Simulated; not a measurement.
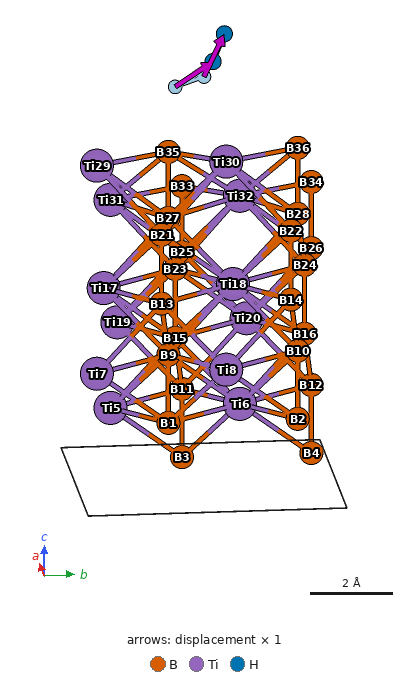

This is a constrained relaxation of a slab of composition Ti₆B₁₂H (cut from the P6/mmm phase). The starting structure is drawn faded, the final one solid; purple arrows show the displacements, at their true length.

Style: ball-and-stick. Shown: the cell of the calculation, outlined in the plane, without the vacuum (origin shifted), from a free direction.

Case: 1 H2 a cell, tilted, over a bridge B-B site. The slab is the (1 0 0) face of TiB2 with H2 on it. 16 atoms are held fixed.

The calculation used DFT PBE+D3(BJ), scalar-relativistic, plane waves, PAW.

The input:
```yaml
crystal:
  lattice:
    - [6.007456521, 0.0, 0.0]
    - [0.0, 6.3633101418, 0.0]
    - [0.0, 0.0, 25.1630132791]
  atoms:
    - { symbol: B, position: [0.5, 0.25, 0.3179269474] }
    - { symbol: B, position: [0.5, 0.75, 0.3179269474] }
    - { symbol: B, position: [0.0, 0.25, 0.3179269474] }
    - { symbol: B, position: [0.0, 0.75, 0.3179269474] }
    - { symbol: Ti, position: [0.25, 0.0, 0.3523863204] }
    - { symbol: Ti, position: [0.25, 0.5, 0.3523863204] }
    - { symbol: Ti, position: [0.75, 0.0, 0.3523863204] }
    - { symbol: Ti, position: [0.75, 0.5, 0.3523863204] }
    - { symbol: B, position: [0.5, 0.25, 0.3868456934] }
    - { symbol: B, position: [0.5, 0.75, 0.3868456934] }
    - { symbol: B, position: [0.0, 0.25, 0.3868456934] }
    - { symbol: B, position: [0.0, 0.75, 0.3868456934] }
    - { symbol: B, position: [0.75, 0.25, 0.4213050663] }
    - { symbol: B, position: [0.75, 0.75, 0.4213050663] }
    - { symbol: B, position: [0.25, 0.25, 0.4213050663] }
    - { symbol: B, position: [0.25, 0.75, 0.4213050663] }
    - { symbol: Ti, position: [0.5, 0.0, 0.4563622226] }
    - { symbol: Ti, position: [0.5, 0.5, 0.4563622226] }
    - { symbol: Ti, position: [0.0, 0.0, 0.4563622226] }
    - { symbol: Ti, position: [0.0, 0.5, 0.4563622226] }
    - { symbol: B, position: [0.75, 0.25, 0.4909557599] }
    - { symbol: B, position: [0.75, 0.75, 0.4909557599] }
    - { symbol: B, position: [0.25, 0.25, 0.4909557599] }
    - { symbol: B, position: [0.25, 0.75, 0.4909557599] }
    - { symbol: B, position: [0.0, 0.25, 0.5253678595] }
    - { symbol: B, position: [0.0, 0.75, 0.5253678595] }
    - { symbol: B, position: [0.5, 0.25, 0.5253678595] }
    - { symbol: B, position: [0.5, 0.75, 0.5253678595] }
    - { symbol: Ti, position: [0.75, 0.0, 0.5629914572] }
    - { symbol: Ti, position: [0.75, 0.5, 0.5629914572] }
    - { symbol: Ti, position: [0.25, 0.0, 0.5629914572] }
    - { symbol: Ti, position: [0.25, 0.5, 0.5629914572] }
    - { symbol: B, position: [0.0, 0.25, 0.5921961595] }
    - { symbol: B, position: [0.0, 0.75, 0.5921961595] }
    - { symbol: B, position: [0.5, 0.25, 0.5921961595] }
    - { symbol: B, position: [0.5, 0.75, 0.5921961595] }
    - { symbol: H, position: [0.25, 0.25, 0.6752545745] }
    - { symbol: H, position: [0.2574039337, 0.3621546042, 0.684243959] }
basis:
  ecutwfc: 420
kpoints:
  mp_grid: { grid: [3, 3, 1] }
hamiltonian:
  xc: pbe
  dispersion: d3bj
scf:
  occupations: { method: gaussian, width: 0.1 }
output:
  forces: true
  eigenvalues: true
  write_density: true
  write_potential: true
  elf: true
  volumetric_format: npy
relax:
  adjacent_minimum: "off"
  f_tol: 0.04
  max_steps: 100
  constraints: [{ sites: [0, 1, 2, 3, 4, 5, 6, 7, 8, 9, 10, 11, 12, 13, 14, 15] }]
efield:
  axis: 3
  dipole_correction: true
  ramp_width: 0.04
```

Run as
```bash
dft run input.yaml --threads 4 --pin off --max-ram 10240MiB --backend cpu --events-out ev --progress --plain --runs-dir out
```

**What happened in the run?**

The largest move is that of H38, 1.19 Å at 25° to the normal (+c side). B and Ti stay in place. The lattice vectors keep their values. After 13 accepted moves (15 points after the start) the energy has fallen by 0.213 eV per cell of the calculation. Largest force component left free by the constraints: 0.35 eV/Å at the start, 0.032 eV/Å at the end. The line search rejected the trial step at point 7 of the run, counted from 0. 1 step only repeated the SCF at the same geometry. The forces were under the threshold at step 5 (counted from 0), but the run went on from there.

Limits of the set-up: the periodic images lie only 6.0 Å apart, so the values are limited by the cell's size.

Time and hardware: a run of the PBE+D3(BJ) relaxation behind this (38 atoms in its input) took 9.5 min of wall time on 4 threads of Arm Neoverse V1, with a peak memory of 2.9 GiB. The host was shared, and the program was a development build.
